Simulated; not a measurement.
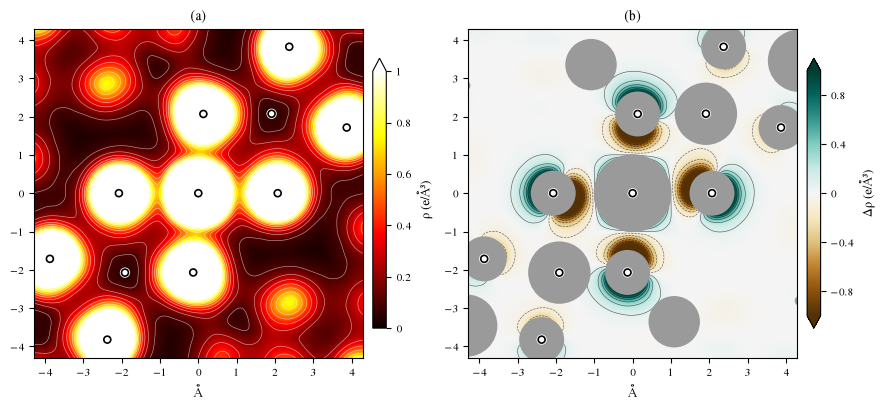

A point defect in Al2O3, in a 40-site supercell (relaxed): (a) valence pseudo-density and (b) its difference from the perfect crystal, on a plane through the defect site (centre) and two of its neighbours; periodic copies of the defect may show near the edges. Circles mark nuclei; grey discs cover the cores in (b).

Host space group R-3; k mesh 3×3×3, Gaussian smearing of 0.05 eV; spin-polarised. The host cell comes from a database of computed structures, not from a measurement. Periodic copies of the defect are only 7.1 Å apart, so its states may overlap. The defect started at one place with small seeded moments; other sites and spin states weren't tried.

Theory: DFT PBE, scalar-relativistic, plane waves, PAW.

Question: Which defect is it: an oxygen vacancy, an aluminium vacancy or Ta on an aluminium site?

Answer: Ta on an aluminium site: the site holds an atom whose density differs from that of its host twins. Counted by group (filled d shells left out), the cell holds 2 valence electrons more than the perfect one, and a moment of 2.0 μB.

Timing: 3 timed runs behind this (inputs of 40 atoms) took 5.2 s to 3.4 min of wall time each, on 4 threads of Arm Neoverse V2. Launch command: `dft run input.yaml --threads 4 --pin off --max-ram 10240MiB --backend cpu --events-out ev --progress --plain --runs-dir out`. The machines were shared with other jobs. The program was a development build.
